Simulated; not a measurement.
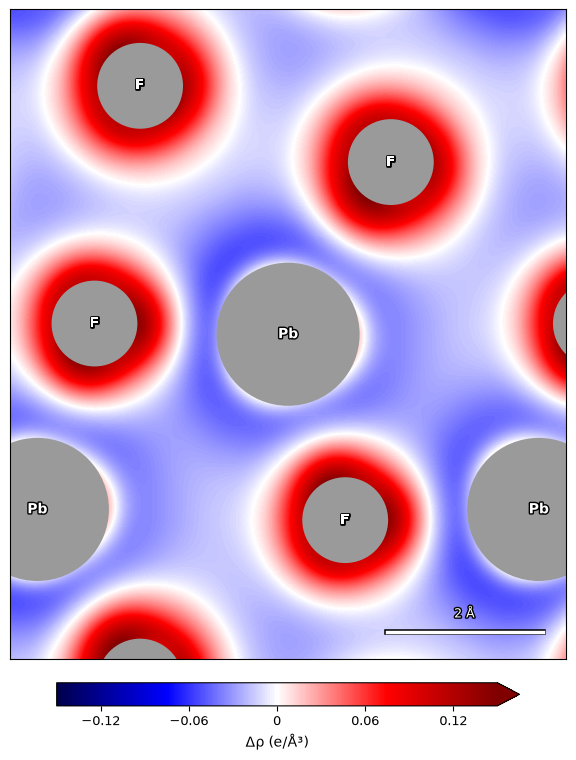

PbF$_{2}$. Bonding charge density, ρ(crystal) − Σ ρ(neutral atoms): a map on the (010) plane of the conventional cell, with grey discs over the atomic cores. Cores are masked to 0.9 Å (Pb) and 0.6 Å (F).

Space group Pnma; not relaxed (largest force 0.4 eV/Å).

These are results of an electronic-structure code, DFT PBE, scalar-relativistic, plane waves, PAW, not measurements.

Core electrons are frozen (PAW), so the fields are smoothed inside the atomic spheres.

```xyz
12
Lattice="6.4269 0.0000 0.0000 0.0000 3.8910 0.0000 0.0000 0.0000 7.6357" Properties=species:S:1:pos:R:3 pbc="T T T"
Pb    4.8587    2.9182    0.7865
Pb    1.5682    0.9727    6.8493
Pb    4.7816    0.9727    4.6044
Pb    1.6453    2.9182    3.0314
F     0.9126    2.9182    0.6490
F     5.5143    0.9727    6.9867
F     2.3008    0.9727    4.4669
F     4.1261    2.9182    3.1688
F     3.5412    2.9182    6.2155
F     2.8857    0.9727    1.4202
F     6.0991    0.9727    2.3976
F     0.3278    2.9182    5.2381
```

Q: Read the map: where is density gained and where lost?

A: F–Pb (2.48 Å): Δρ is −0.03 e/Å³ at the midpoint, so little or no bond charge builds up halfway. Over the whole cell, outside the masked cores, the largest gain lies at the edge of the masked core of F, and the largest loss, 0.05 e/Å³, lies 1.2 Å from a lead nucleus and 1.6 Å from a fluorine one. In all about 0.24 e an atom is rearranged against the free atoms. Bader charges: Pb +1.56 and F −0.78 e.

Q: Metal or insulator at this level?

A: It is gapped, with a Kohn–Sham gap of 4.2 eV on the k-point mesh.

Timing: the run behind this (12 atoms in its input) needed 3.2 min (wall time) on one thread of Arm Neoverse N1, with a peak memory of 0.74 GiB. The command was `dft run input.yaml --threads 1 --pin off --max-ram 3072MiB --backend cpu --events-out ev --progress --plain --runs-dir out`. The host was shared, and the program was a development build.
